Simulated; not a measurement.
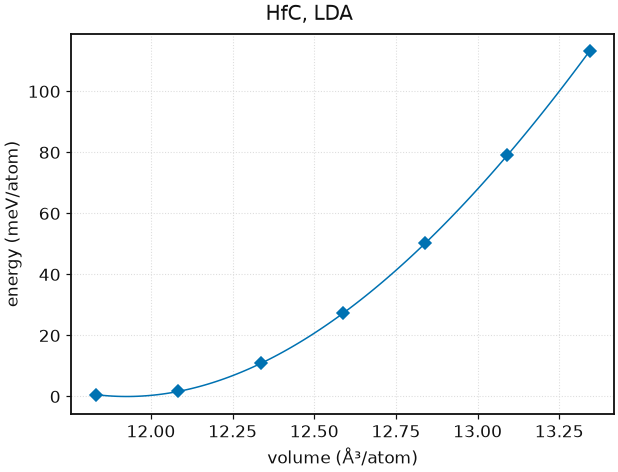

The plot gives the computed energy against volume for HfC, space group P6_3/mmc (No. 194).

The given structure:
```yaml
crystal:
  lattice:
    - [3.34287, 0.00000, 0.00000]
    - [-1.67143, 2.89501, 0.00000]
    - [0.00000, 0.00000, 5.20271]
  atoms:
    - { symbol: Hf, position: [0.33333, 0.66667, 0.25000] }
    - { symbol: Hf, position: [0.66667, 0.33333, 0.75000] }
    - { symbol: C, position: [0.00000, 0.00000, 0.50000] }
    - { symbol: C, position: [0.00000, 0.00000, 0.00000] }
```

Method: plane-wave DFT, no spin polarisation; energies at scaled volumes of the given cell, shape and fractions fixed, counted from the fit's minimum, third-order Birch-Murnaghan fit. Level: LDA.

k mesh 9×9×5; occupations Fermi–Dirac; smearing width 0.05 eV; potentials built-in PAW; wave cutoff 420 eV; density cutoff 1680 eV.

This calculation gives: equilibrium volume 11.93 Å³/atom and bulk modulus 260 GPa.

Now the level changes from LDA to r2SCAN. The second calculation uses wave cutoff 500.0 eV. What happens?

The equilibrium volume rises from 11.93 to 12.44 Å³/atom (+4.3 %) and the bulk modulus falls from 260 to 243 GPa (−6.5 %).

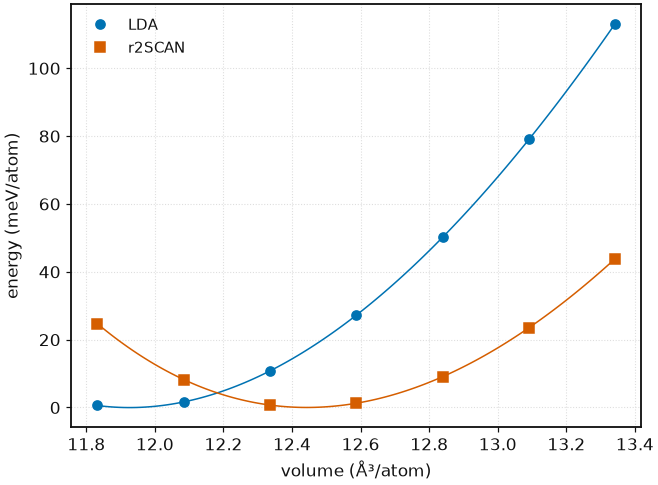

The two results together.

For both, limits of the calculation: the atomic fractions, and in a volume scan the shape, are frozen while scaling, which makes layered, chain and framework solids too stiff.

V0 and the bulk modulus come from third-order Birch–Murnaghan fits.

Wall-clock times with 4 atoms in the input: LDA single point (7 runs), 2.2 to 3.3 s each; r2SCAN single point (7 runs), 3.4 to 5 s each; LDA equation of state, 19 s; r2SCAN equation of state, 28 s. They ran on 2 threads of AMD EPYC 7R13 (Zen 3) or Arm Neoverse V1. Each time covers all that its run computed. The hosts were shared with other jobs. The program was a development build.
